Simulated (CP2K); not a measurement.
**MoW: 6 runs along one coordinate**

System: MoW (Cmmm, 2 atoms in the cell).
Method: Kohn-Sham DFT of a periodic cell, PBE, GTH-PBE with UZH-TZVP basis, no spin polarisation (CP2K 2026.2).

The 6 runs differ only in the geometry, by an even scaling of the cell at fixed fractional positions. The structure derives from a Materials Project entry.

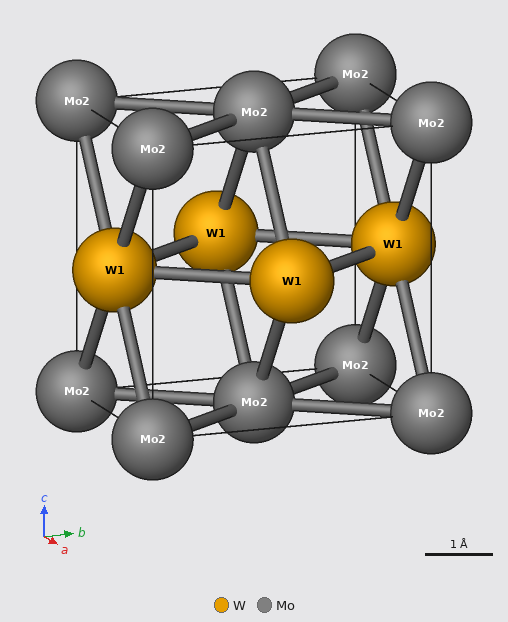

Figure 1. The structure of run 4 (ball-and-stick view of the cell 2 times as large as that of the calculation, set on its symmetry axes, seen slightly off an axis; atoms are numbered from 1 in the order of the input).

### Input of run 4
```
&GLOBAL
  PROJECT mow_eos
  RUN_TYPE ENERGY_FORCE
  PRINT_LEVEL LOW
&END GLOBAL
&FORCE_EVAL
  METHOD QS
  STRESS_TENSOR ANALYTICAL
  &DFT
    BASIS_SET_FILE_NAME BASIS_MOLOPT_UZH
    POTENTIAL_FILE_NAME POTENTIAL_UZH
    WFN_RESTART_FILE_NAME previous-RESTART.kp
    &MGRID
      CUTOFF 450
      REL_CUTOFF 60
      NGRIDS 5
    &END MGRID
    &QS
      METHOD GPW
      EPS_DEFAULT 1.0E-10
    &END QS
    &KPOINTS
      SCHEME MONKHORST-PACK 10 10 6
      GAMMA_CENTERED T
      SYMMETRY T
      SYMMETRY_BACKEND SPGLIB
    &END KPOINTS
    &SCF
      SCF_GUESS RESTART
      EPS_SCF 1.0E-6
      MAX_SCF 100
      ADDED_MOS 16
      CHOLESKY OFF
      EPS_EIGVAL 1.0E-7
      &DIAGONALIZATION ON
        ALGORITHM STANDARD
      &END DIAGONALIZATION
      &MIXING ON
        METHOD BROYDEN_MIXING
        ALPHA 0.4
        BETA 1.5
        NBUFFER 8
      &END MIXING
      &SMEAR ON
        METHOD FERMI_DIRAC
        ELECTRONIC_TEMPERATURE [K] 580.226
      &END SMEAR
    &END SCF
    &XC
      &XC_FUNCTIONAL
        &GGA_X_PBE
        &END GGA_X_PBE
        &GGA_C_PBE
        &END GGA_C_PBE
      &END XC_FUNCTIONAL
    &END XC
    &PRINT
      &KPOINTS ON
      &END KPOINTS
      &MULLIKEN ON
      &END MULLIKEN
      &MO ON
        ENERGIES T
        OCCUPATION_NUMBERS T
        &EACH
          QS_SCF 0
        &END EACH
        ADD_LAST NUMERIC
      &END MO
    &END PRINT
  &END DFT
  &SUBSYS
    &CELL
      ABC 2.7542175260 2.7542175261 4.5163074492
      ALPHA_BETA_GAMMA 90.0000000000 90.0000000000 109.4919280281
      PERIODIC XYZ
    &END CELL
    &COORD
      W   0.9176032989 1.2981846070 2.2581537246
      Mo  0.0000000000 0.0000000000 0.0000000000
    &END COORD
    &KIND W
      BASIS_SET TZVP-MOLOPT-PBE-GTH-q14
      POTENTIAL GTH-PBE-q14
    &END KIND
    &KIND Mo
      BASIS_SET TZVP-MOLOPT-PBE-GTH-q14
      POTENTIAL GTH-PBE-q14
    &END KIND
    &PRINT
      &ATOMIC_COORDINATES ON
      &END ATOMIC_COORDINATES
      &CELL ON
      &END CELL
    &END PRINT
  &END SUBSYS
  &PRINT
    &FORCES ON
    &END FORCES
    &STRESS_TENSOR ON
    &END STRESS_TENSOR
  &END PRINT
&END FORCE_EVAL
```

Command:
```bash
OMP_NUM_THREADS=1 cp2k.psmp -i mow_eos.inp -o mow_eos.out
```

Run 3 has the same physical settings and fractional positions; its lattice vectors (Å) are:
```
   2.717734    0.000000    0.000000
  -0.906837    2.561976    0.000000
   0.000000    0.000000    4.456482
```

### Results, with one run withheld

```tsv
run	volume per atom (Å³)	free energy per atom, from the lowest run given (meV)	pressure (GPa)
1	14.881	72.72	23.08
2	15.198	34.66	15.57
3	15.515	?	?
4	16.148	0.00	−2.94
5	16.465	10.85	−7.95
6	16.781	31.08	−12.45
```

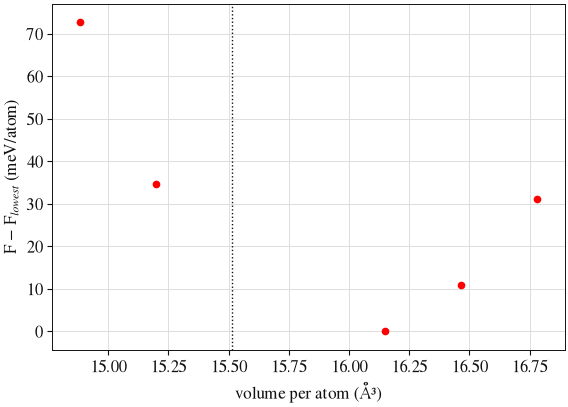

Figure 2. Free energy per atom of the runs given; the dotted line marks run 3.

Fit the runs given and predict run 3.

A cubic polynomial in V^(−2/3) (the Birch–Murnaghan form), fitted to the 5 runs given, misses them by under 0.01 meV per atom. With x = V^(−2/3) − 0.15837 Å⁻², it reads F = −0.89703 + 1850.8 x + 1.2688e+06 x² + 1.8163e+05 x³ (meV per atom). At run 3 it gives 10.74 meV per atom, and the run itself gives 10.73. The slope of the fit gives a pressure −dF/dV of 8.75 GPa there, and the run prints 8.77 GPa. The fit has its minimum at 15.977 Å³ per atom, where V d²F/dV² gives 281 GPa. Cell shape and fractional positions are held, so this is the stiffness under even scaling; the relaxed bulk modulus wasn't computed.

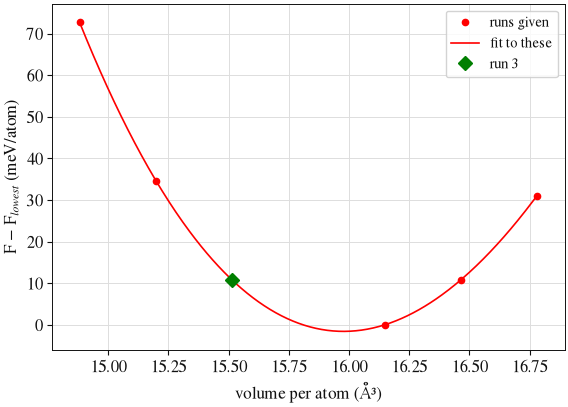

Figure 3. The fit and the withheld run.

### Some lines of the output (run 3)
```
[...]
 CELL| Volume [angstrom^3]:                                            31.029451
 CELL_REF| Volume [angstrom^3]:                                        31.029451
                        Smear method:                                FERMI_DIRAC
  Step     Update method      Time    Convergence         Total energy    Change
  Fermi energy:                                                 0.62726759800801
  Total energy:                                              -135.97218449098486
  Total energy (extrapolated to T->0):                       -135.97197382049271
 MO| E(Fermi):            0.627268 a.u.         17.068819 eV
 MO| Band gap:            0.173085 a.u.          4.709884 eV
 MO| Band gap:            0.111679 a.u.          3.038929 eV
 MO| Band gap:            0.158665 a.u.          4.317500 eV
```

Notes: Spin–orbit coupling is left out, which matters for W.

Run times: 5 of the runs behind this (PBE single point; inputs of 2 atoms) needed 2.4 to 2.9 min of wall time each (median 2.5 min), on one thread of Arm Neoverse V2. The hosts were shared with other jobs.
